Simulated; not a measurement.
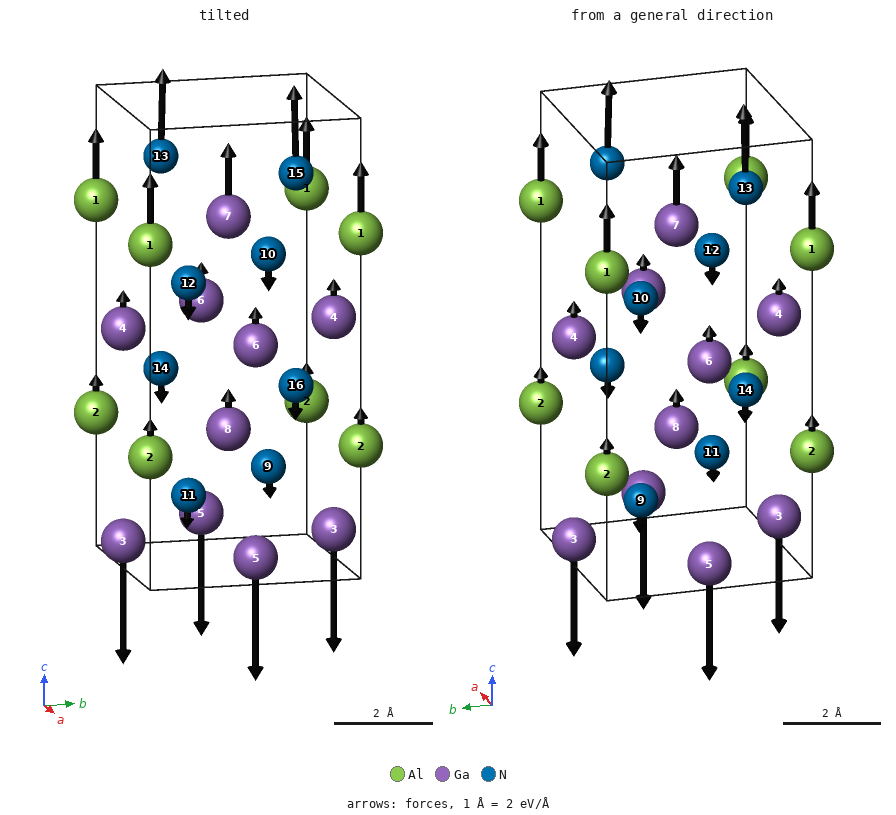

The crystal in a spheres-only representation, seen slightly off an axis and from a general direction. Atoms at the boundary of the simulation cell (the box) are drawn once for each face, edge or corner they touch. The arrows are the computed forces on the atoms.

System: AlGa₃N₄. Results below were computed with an electronic-structure code, DFT r2SCAN, scalar-relativistic, plane waves, PAW; the settings were a 500 eV plane-wave basis, a 5×5×3 sampling of the Brillouin zone, Gaussian smearing of 0.05 eV, no spin polarisation.

Are the forces small enough to call this converged?

Answer. No. The atoms still feel forces of up to about 4.3 eV/Å, far above a usual threshold of 0.01 to 0.03 eV/Å.

Which atom is pushed hardest?

Answer. Ga3 and Ga5, about 4.3 eV/Å.

It goes back to a structure listed in the Materials Project. The crystal was then opened or pressed together across a cut. A calculation with the program used it as input.

The r2SCAN single point behind this (16 atoms in its input) took 24 s on 2 threads of Intel Xeon Platinum 8259CL (Skylake/Cascade Lake), with a peak memory of 0.94 GiB. The host was shared with other jobs. The program was a development build.
